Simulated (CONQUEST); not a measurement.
# GeSe: single-point calculation

GeSe (8 atoms in the cell), computed with Kohn-Sham DFT of a periodic cell, PBE, PseudoDojo NC PBE, no spin polarisation (CONQUEST 1.3).

The structure derives from an entry of the Crystallography Open Database. It belongs to a series of runs on one base structure; here: atoms moved at random by about 0.05 A.

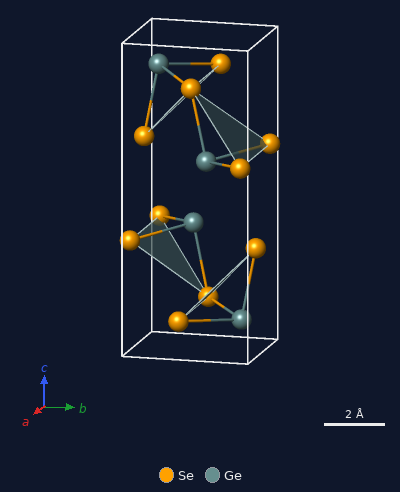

Figure 1. The input geometry (polyhedral view of the cell of the calculation, seen slightly off an axis; polyhedra are completed across the faces of the cell).

### Key numbers

| quantity | value |
| --- | --- |
| outcome | converged |
| space group (tolerance 0.01 Å) | P1 (1) |
| electrons treated | 120 |
| free energy | −22916.8353 eV |
| Fermi energy | −4.146 eV |
| gap on the k-point mesh | 0.67 eV |
| pressure | 5.77 GPa |
| largest force (length of the vector) | 0.844 eV/Å |
| hardware | 1 thread of Intel Xeon (Granite Rapids), 16 GiB of memory available, shared host |
| wall time | 1.9 min |
| peak memory | 1.4 GiB |

### Remarks

The cell is under a pressure of 5.8 GPa at this level, so it is not at its volume of zero pressure.

### Input file
```
IO.Title GeSe
IO.Coordinates coords.dat
IO.FractionalAtomicCoords T
IO.Iprint 2
IO.Iprint_init 1
General.NumberOfSpecies 2
General.PseudopotentialType hamann
AtomMove.TypeOfRun static
AtomMove.FullStress T
Grid.GridCutoff 120
DM.SolutionMethod diagon
Diag.MPMesh T
Diag.GammaCentred T
Diag.MPMeshX 7
Diag.MPMeshY 6
Diag.MPMeshZ 3
Diag.kT 0.00183747
minE.SCTolerance 1e-6
Basis.MultisiteSF T
Multisite.LFD T
Multisite.Smear T
SC.MaxIters 100
IO.AtomChargeOutput T
%block ChemicalSpeciesLabel
1 78.960 Se
2 72.610 Ge
%endblock
%block Se
Atom.NumberOfSupports 9
Atom.MultisiteRange 8
Atom.LFDRange 8
%endblock
%block Ge
Atom.NumberOfSupports 9
Atom.MultisiteRange 8
Atom.LFDRange 8
%endblock
```

Launched with:
```bash
Conquest
```

### Log
```
Simulation cell dimensions:     7.2188 a0 x     8.2770 a0 x    20.3901 a0

      Atomic coordinates (a0)
         Atom         X         Y         Z  Species
            1    1.8579    4.2167    2.9420        1
            2    1.8021    8.2625   13.1394        1
            3    5.3474    0.0157    7.1305        1
            4    5.3866    4.0368   17.2722        1
            5    1.8051    0.9374   17.9026        2
            6    1.8117    3.2326    7.7062        2
            7    5.4896    5.0683   12.6090        2
            8    5.4232    7.3741    2.4518        2

         Monkhorst-Pack mesh:   7 x   6 x   3 gamma-centred
        This calculation includes non-local pseudopotentials,
         with a maximum core radius of      7.09479220

    Job title: GeSe
    Job to be run: static calculation

    Ground state search:
      Support functions represented with PAO basis
      Multi-site SFs used with local filter diagonalisation
      Non-spin-polarised electrons
      Solving for the K matrix using diagonalisation
      Using Fermi-Dirac smearing

    Integration grid size:     36 x   48 x  108

    Integration grid spacing:  0.201 a0 x 0.172 a0 x 0.189 a0

    Number of species:  2
    --------------------------------------------------------
    |   #  mass (au)  Charge (e)  SF Rad (a0)  NSF  Label  |
    --------------------------------------------------------
    |   1     78.960      16.000       14.366    9  Se     |
    |   2     72.610      14.000       15.095    9  Ge     |
    --------------------------------------------------------

          PAOs are contracted to multi-site support functions
          SCF tolerance:                 0.00000100
          SCF iterations:               100

    The functional used will be GGA PBE96

           radial cut-off to be used is taken to be max PAO cut-off radius for this species:    6.366323

           greatest ang. mom. for making density from PAOs:  2

           radial cut-off to be used is taken to be max PAO cut-off radius for this species:    7.094792

           greatest ang. mom. for making density from PAOs:  2
    Minimum blocs/proc is     2916. Maximum blocs/proc is     2916
    set_atom_dens: In set_atomic_density, electrons :     120.000000000000
 matrix_size & matrix_size_padH =           72          72
    Init_SFcoeff: Time for making initial multi-site SF coeffficients:         278.17404700 ms

    Screened ion int: energy:    -650.663008443266 Ha

    new_SC_potl: Starting.  Tolerance:  0.10000E-05

    PulayMixSC: Starting Pulay mixing, A_up =  0.500 A_dn =  0.500
    PulayMixSC: Spin non-polarised calculation.
    Init_SFcoeff: Time for making initial multi-site SF coeffficients:         275.02247900 ms
          Harris-Foulkes Energy            :      -842.201471948834296 Ha
          GroundState Energy (E-(1/2)TS)   :      -842.201471994249346 Ha
          Free Energy (E-TS)               :      -842.201472039664395 Ha
          DFT Total Energy                 :      -842.153492749453335 Ha
          Total number of electrons        :       120.000000000000171
    PulayMixSC: Pulay iteration     1 residual:              0.86172E-03
    Init_SFcoeff: Time for making initial multi-site SF coeffficients:         272.77301400 ms
          Harris-Foulkes Energy            :      -842.180470972068861 Ha
          GroundState Energy (E-(1/2)TS)   :      -842.180471790768138 Ha
          Free Energy (E-TS)               :      -842.180472609467415 Ha
          DFT Total Energy                 :      -842.176367474564927 Ha
          Total number of electrons        :       120.000047560026815
    PulayMixSC: Pulay iteration     2 residual:              0.32066E-03
    Init_SFcoeff: Time for making initial multi-site SF coeffficients:         274.55934000 ms
          Harris-Foulkes Energy            :      -842.178453733255765 Ha
          GroundState Energy (E-(1/2)TS)   :      -842.178454067154235 Ha
          Free Energy (E-TS)               :      -842.178454401052704 Ha
          DFT Total Energy                 :      -842.176956137804268 Ha
          Total number of electrons        :       120.000072795077926
    PulayMixSC: Pulay iteration     3 residual:              0.12871E-03
    Init_SFcoeff: Time for making initial multi-site SF coeffficients:         274.63352400 ms
          Harris-Foulkes Energy            :      -842.179111675842023 Ha
          GroundState Energy (E-(1/2)TS)   :      -842.179112209217692 Ha
          Free Energy (E-TS)               :      -842.179112742593361 Ha
          DFT Total Energy                 :      -842.172185960516572 Ha
          Total number of electrons        :       120.000089013834298
    PulayMixSC: Pulay iteration     4 residual:              0.85736E-04
    Init_SFcoeff: Time for making initial multi-site SF coeffficients:         279.78379700 ms
          Harris-Foulkes Energy            :      -842.178754742470119 Ha
          GroundState Energy (E-(1/2)TS)   :      -842.178755251783855 Ha
          Free Energy (E-TS)               :      -842.178755761097591 Ha
          DFT Total Energy                 :      -842.174511246598854 Ha
          Total number of electrons        :       120.000090959113678
    PulayMixSC: Pulay iteration     5 residual:              0.65285E-04
    Init_SFcoeff: Time for making initial multi-site SF coeffficients:         272.58992200 ms
          Harris-Foulkes Energy            :      -842.178175459567683 Ha
          GroundState Energy (E-(1/2)TS)   :      -842.178175916035912 Ha
          Free Energy (E-TS)               :      -842.178176372504140 Ha
          DFT Total Energy                 :      -842.178101949886241 Ha
          Total number of electrons        :       120.000093318231464
    PulayMixSC: Pulay iteration     6 residual:              0.11748E-04
    Init_SFcoeff: Time for making initial multi-site SF coeffficients:         273.39021000 ms
          Harris-Foulkes Energy            :      -842.178173660197444 Ha
          GroundState Energy (E-(1/2)TS)   :      -842.178174125073610 Ha
          Free Energy (E-TS)               :      -842.178174589949663 Ha
          DFT Total Energy                 :      -842.178122346722830 Ha
          Total number of electrons        :       120.000092893934678
    PulayMixSC: Pulay iteration     7 residual:              0.88769E-05
    Init_SFcoeff: Time for making initial multi-site SF coeffficients:         293.08580900 ms
          Harris-Foulkes Energy            :      -842.178164974118317 Ha
          GroundState Energy (E-(1/2)TS)   :      -842.178165438073847 Ha
          Free Energy (E-TS)               :      -842.178165902029264 Ha
          DFT Total Energy                 :      -842.178162089311854 Ha
          Total number of electrons        :       120.000093047490623
    PulayMixSC: Pulay iteration     8 residual:              0.26788E-05
    Init_SFcoeff: Time for making initial multi-site SF coeffficients:         271.86152700 ms
          Harris-Foulkes Energy            :      -842.178163910551120 Ha
          GroundState Energy (E-(1/2)TS)   :      -842.178164372767810 Ha
          Free Energy (E-TS)               :      -842.178164834984386 Ha
          DFT Total Energy                 :      -842.178163860920790 Ha
          Total number of electrons        :       120.000092790309850
    PulayMixSC: Pulay iteration     9 residual:              0.73116E-06
    PulayMixSC: Reached SCF tolerance of  0.73116E-06 after      9 iterations
      | Number of electrons      =       120.000093
      |* band energy as 2Tr[K.H] =      -135.443133795894170 Ha
      |  screened ion-ion energy =      -650.663008443265539 Ha
      |  Ha correction           =         1.864492561804429 Ha
      |  XC correction           =       -57.936491867475652 Ha
      | GS Energy as E-(1/2)TS   =      -842.178164372767810 Ha
      | Free Energy as E-TS      =      -842.178164834984386 Ha
      |* Harris-Foulkes energy   =      -842.178163910551120 Ha
      |* DFT total energy        =      -842.178163860920790 Ha
      |  estimated accuracy      =        -0.000000049630330 Ha

    force: Forces on atoms (Ha/a0)
    force:  Atom   X              Y              Z
    force:     1  -0.0038525243  -0.0101078444  -0.0047783320
    force:     2   0.0026931328   0.0049378431  -0.0045122904
    force:     3   0.0045929261  -0.0043368337   0.0098501860
    force:     4   0.0019379577   0.0128488197   0.0100185095
    force:     5  -0.0012955274  -0.0111203041   0.0062792219
    force:     6  -0.0028269148   0.0052007091   0.0056291006
    force:     7  -0.0033493511  -0.0061494689  -0.0108422973
    force:     8   0.0019950767   0.0087439145  -0.0110789706

    force: Maximum force :        0.01284882(Ha/a0) on atom         4 in y direction
    force: Force Residual:        0.01224362 Ha/a0
    force: Total stress:         -6.09885776    -0.24244285    -0.15154125 GPa
                            -0.24078551    -5.52738016    -0.03987546
                            -0.15126102    -0.03977011    -5.67552010
    force: Average pressure:      5.76725267 GPa

    force: Finished force
    get_E_and_F: Change in energy during last step of electronic optimisation:  0.10636E-05

    BIBLIOGRAPHY: Please consider citing the following references in the conquest.bib file

    CONQUEST:         Bowler2002pt, Miyazaki2004, Nakata2020
    Basis:            Bowler2019, Nakata2014, Nakata2015
    DM:               Bowler:2006xr
    Pseudopotentials: Hamann2013, Bowler2019
    XC functional:    Perdew1996
```

### File coords.dat
```
    7.2187537961     0.0000000000     0.0000000000
    0.0000000000     8.2770004259     0.0000000000
    0.0000000000     0.0000000000    20.3901448847
8
  0.2573780000   0.5094460000   0.1442870000 1 T T T
  0.2496460000   0.9982460000   0.6444000000 1 T T T
  0.7407670000   0.0018940000   0.3497010000 1 T T T
  0.7461920000   0.4877110000   0.8470840000 1 T T T
  0.2500610000   0.1132480000   0.8780050000 2 T T T
  0.2509740000   0.3905470000   0.3779380000 2 T T T
  0.7604610000   0.6123370000   0.6183890000 2 T T T
  0.7512700000   0.8909190000   0.1202450000 2 T T T
```

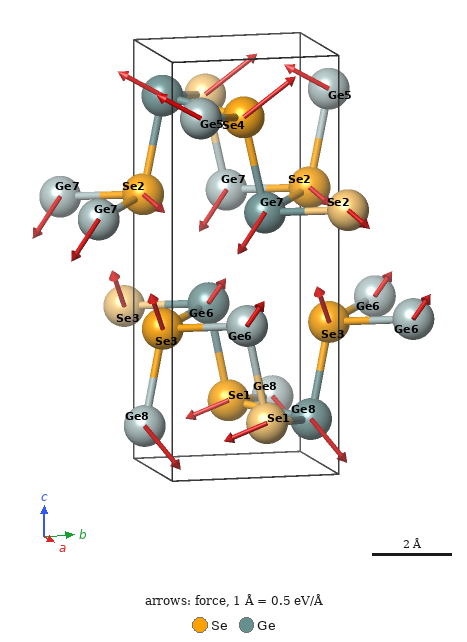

Figure 2. Forces on the atoms as red arrows (ball-and-stick view of the cell of the calculation, seen slightly off an axis; neighbours outside the cell are drawn fainter; atoms are numbered from 1 in the order of the input). The largest act on Se4 (0.84 eV/Å); Ge8 (0.73 eV/Å); Ge5, Ge7 (0.66 eV/Å); Se1 (0.61 eV/Å), among others. The geometry is not a stationary point of this energy.

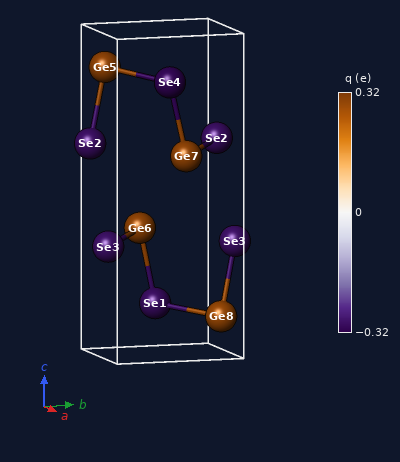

Figure 3. Mulliken charges, as the colour of each atom (ball-and-stick view of the cell of the calculation, seen slightly off an axis; atoms are numbered from 1 in the order of the input). By element: Se −0.31 to −0.29 and Ge +0.29 to +0.30 e.
